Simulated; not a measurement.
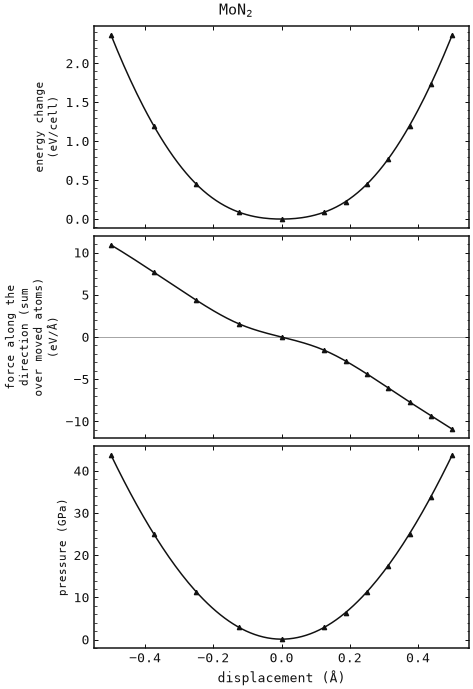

The figure shows the energy change, force along the direction (sum over moved atoms) and pressure against displacement for MoN₂, space group P4/mbm (No. 127).

The given structure:
```yaml
crystal:
  lattice:
    - [4.28665, 0.00000, 0.00000]
    - [0.00000, 4.28665, 0.00000]
    - [0.00000, 0.00000, 2.72843]
  atoms:
    - { symbol: Mo, position: [0.50000, 0.50000, 0.00000] }
    - { symbol: Mo, position: [0.00000, 0.00000, 0.00000] }
    - { symbol: N, position: [0.88730, 0.38730, 0.50000] }
    - { symbol: N, position: [0.11270, 0.61270, 0.50000] }
    - { symbol: N, position: [0.38730, 0.11270, 0.50000] }
    - { symbol: N, position: [0.61270, 0.88730, 0.50000] }
```

Calculation: all atoms of one element of a crystal moved along a line, all else fixed, by plane-wave density functional theory with PAW datasets, free energies less that of the undisturbed cell, pressure positive in compression; scalar-relativistic. Level: PBEsol, no spin polarisation.

- wave cutoff: 420 eV
- k mesh: 12×12×18
- occupations: Gaussian
- smearing width: 0.15 eV
- k shift: (0, 0, 0) (mesh steps)
- start: relaxed
- moved element: N
- direction: (0, 0, 1) (Cartesian unit vector)

The points at displacement −0.375, −0.125, 0.25 and 0.5 follow from computed ones by symmetry.

Does the undistorted structure sit at the bottom of the curve?

Answer. Yes: the energy rises on both sides of the starting structure, which is therefore a minimum along this path.

What does the force along the direction (sum over moved atoms) do across the range?

Answer. It falls from 10.9 eV/Å at displacement −0.5000 Å to −10.9 eV/Å at 0.5000 Å, and changes sign near 0.00 Å.

What does the pressure do across the range?

Answer. It goes from 43.7 GPa at displacement −0.5000 Å to 43.7 GPa at 0.5000 Å, not monotonically, with a low of 0.1 GPa at 0.0000 Å.

Cost: 8 of the runs behind this (PBEsol single point; inputs of 6 atoms) took 30 to 60 s of wall time each (median 41 s), on one thread of Arm Neoverse V1. Launch command: `dft run input.yaml --threads 1 --pin off --max-ram 2560MiB --backend cpu --events-out ev --progress --plain --runs-dir out`. The hosts were shared, and the program was a development build.
